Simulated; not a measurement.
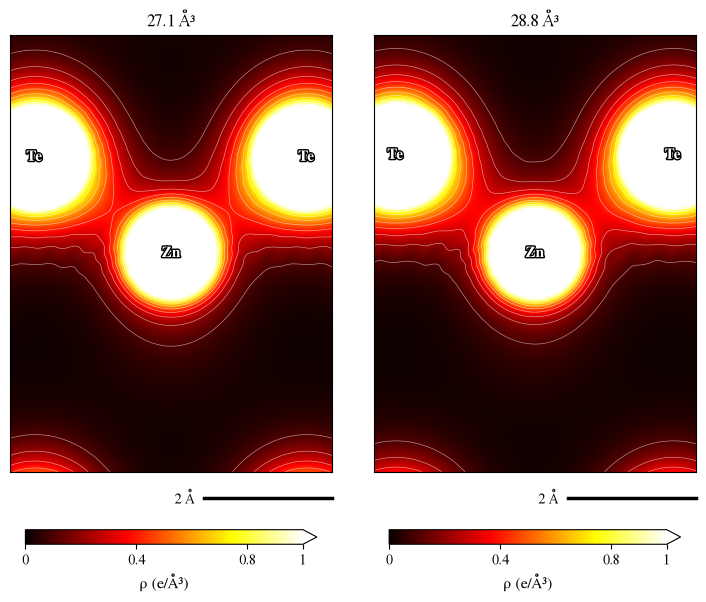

ZnTe. The valence pseudo-density of cells scaled evenly to different volumes (given per atom above each panel), on the (11̄0) plane of each (indices in the axes of the cell below), at one length scale and on one colour scale.

These are results of DFT, r2SCAN, PAW with the program's default frozen-core files, scalar-relativistic, not measurements.

The density is the valence pseudo-density of a PAW calculation; it isn't the true density close to the nuclei.

The largest cell:

```yaml
crystal:
  lattice:
    - [0.00000, 3.06505, 3.06505]
    - [3.06505, 0.00000, 3.06505]
    - [3.06505, 3.06505, 0.00000]
  atoms:
    - { symbol: Zn, position: [0.00000, 0.00000, 0.00000] }
    - { symbol: Te, position: [0.25000, 0.25000, 0.25000] }
```

| volume (Å³/atom) | Zn–Te contact in the plane (Å) | ρ at its midpoint (e/Å³) | pressure (GPa) | 
| --- | --- | --- | --- |
| 27.12 | 2.602 | 0.440 | 2.9 | 
| 27.96 | 2.628 | ? | ? | 
| 28.79 | 2.654 | 0.407 | −0.4 | 

> Estimate the missing row, and compare with the calculation.

Over the known rows ln ρ falls by 1.50 per Å of Zn–Te distance (the line through the two), which gives 0.423 e/Å³ at 2.628 Å; the calculation gives 0.423 e/Å³. For the pressure, a straight line in volume between the neighbouring rows gives 1.2 GPa; the calculation gives 1.1.

Time and hardware: 3 timed runs behind this (inputs of 2 atoms) took 15 to 37 s of wall time each, on one thread of Arm Neoverse V2. Launch command: `dft run input.yaml --threads 1 --pin off --max-ram 2048MiB --backend cpu --events-out ev --progress --plain --runs-dir out`. The hosts were shared with other jobs. The program was a development build.
